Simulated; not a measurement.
MgSi$_{16}$C$_{16}$ (cell charge +2, with a compensating background) (cell with a defect)

```yaml
crystal:
  lattice:
    - [4.37973, 4.37973, 4.37973]
    - [-4.37973, 4.37973, -4.37973]
    - [-4.37973, -4.37973, 4.37973]
  atoms:
    - { symbol: Si, position: [0.25424, 0.00011, 0.00018] }
    - { symbol: Si, position: [0.25015, 0.75011, 0.25018] }
    - { symbol: Si, position: [0.48106, 0.73102, 0.00018] }
    - { symbol: Si, position: [0.24607, 0.49602, 0.49609] }
    - { symbol: Si, position: [0.50015, 0.50011, 0.25018] }
    - { symbol: Si, position: [0.75015, 0.50420, 0.00018] }
    - { symbol: Si, position: [0.25016, 0.25011, 0.75018] }
    - { symbol: Si, position: [0.50015, 0.25011, 0.50018] }
    - { symbol: Si, position: [0.75015, 0.26920, 0.26926] }
    - { symbol: Si, position: [0.01924, 0.26920, 0.00017] }
    - { symbol: Si, position: [0.48106, 0.00011, 0.73108] }
    - { symbol: Si, position: [0.75015, 0.00011, 0.50426] }
    - { symbol: Si, position: [0.01924, 0.00011, 0.26927] }
    - { symbol: Si, position: [0.75015, 0.73102, 0.73108] }
    - { symbol: Si, position: [0.00016, 0.75011, 0.50018] }
    - { symbol: Si, position: [0.00015, 0.50011, 0.75018] }
    - { symbol: C, position: [0.49657, 0.25186, 0.25193] }
    - { symbol: C, position: [0.49840, 0.00011, 0.49485] }
    - { symbol: C, position: [0.75015, 0.00011, 0.25737] }
    - { symbol: C, position: [0.49295, 0.74291, 0.74298] }
    - { symbol: C, position: [0.75015, 0.74836, 0.49485] }
    - { symbol: C, position: [0.00190, 0.74653, 0.25193] }
    - { symbol: C, position: [0.49840, 0.49478, 0.00018] }
    - { symbol: C, position: [0.75015, 0.49478, 0.74843] }
    - { symbol: C, position: [0.00373, 0.50544, 0.50550] }
    - { symbol: C, position: [0.25548, 0.50544, 0.25375] }
    - { symbol: C, position: [0.75015, 0.25731, 0.00017] }
    - { symbol: C, position: [0.00190, 0.25186, 0.74660] }
    - { symbol: C, position: [0.25548, 0.25369, 0.50550] }
    - { symbol: C, position: [0.00735, 0.00011, 0.00017] }
    - { symbol: C, position: [0.24482, 0.00011, 0.74842] }
    - { symbol: C, position: [0.24482, 0.74836, 0.00018] }
    - { symbol: Mg, position: [0.75016, 0.00011, 0.00018] }
```

Level of theory: DFT PBE, scalar-relativistic, plane waves, PAW.

**What will maps of the valence pseudo-density and electron localisation function show?**

Si–C (1.84 Å): the density is about 0.95 e/Å³ at the midpoint; the ELF peaks at about 0.95 between the atoms, as expected for a covalent bond.
Mg–C (1.95 Å): ρ at the midpoint is about 0.5 e/Å³; the ELF peaks at about 0.75 in the valence shell of C, 0.7 Å from its nucleus, and is about 0.35 at the midpoint.
Si–C (1.87 Å): ρ at the midpoint is about 0.9 e/Å³; the ELF peaks at about 0.95 between the atoms.
Si–C (2.01 Å): ρ is about 0.73 e/Å³ halfway; the ELF peaks at about 0.90 between the atoms.

**Does the calculation give a band gap?**

It is gapped, with a Kohn–Sham gap of 2.6 eV at the computed k-points (the band edges may lie off the mesh, which would make the gap smaller).

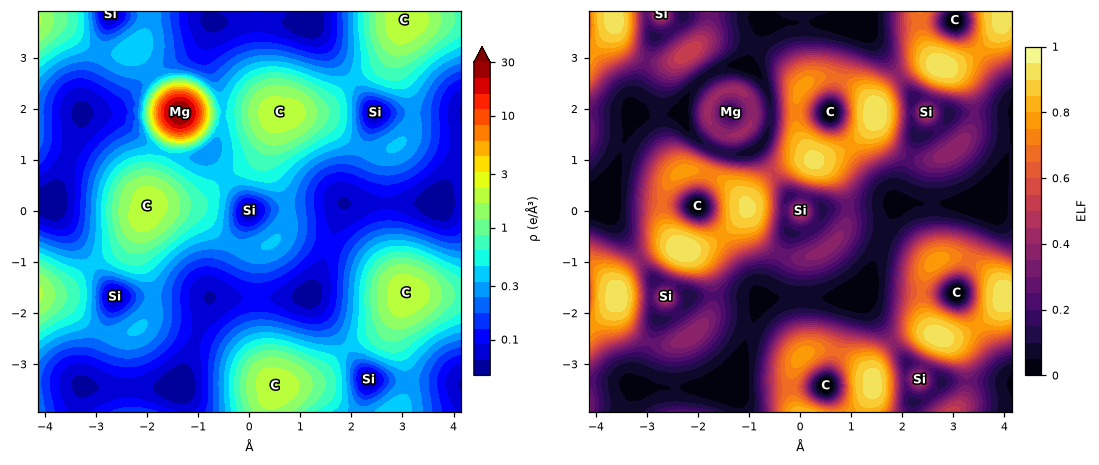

Computed valence pseudo-density and electron localisation function on the (11̄0) plane of the calculation cell, in this order. 

Timing: a run of the PBE relaxation behind this (33 atoms in its input) took 31 s of wall time on 4 threads of Intel Xeon Platinum 8488C (Sapphire Rapids), with a peak memory of 1 GiB. Command: `dft run input.yaml --threads 4 --pin off --max-ram 10240MiB --backend cpu --events-out ev --progress --plain --runs-dir out`. The host was shared with other jobs. The program was a development build.
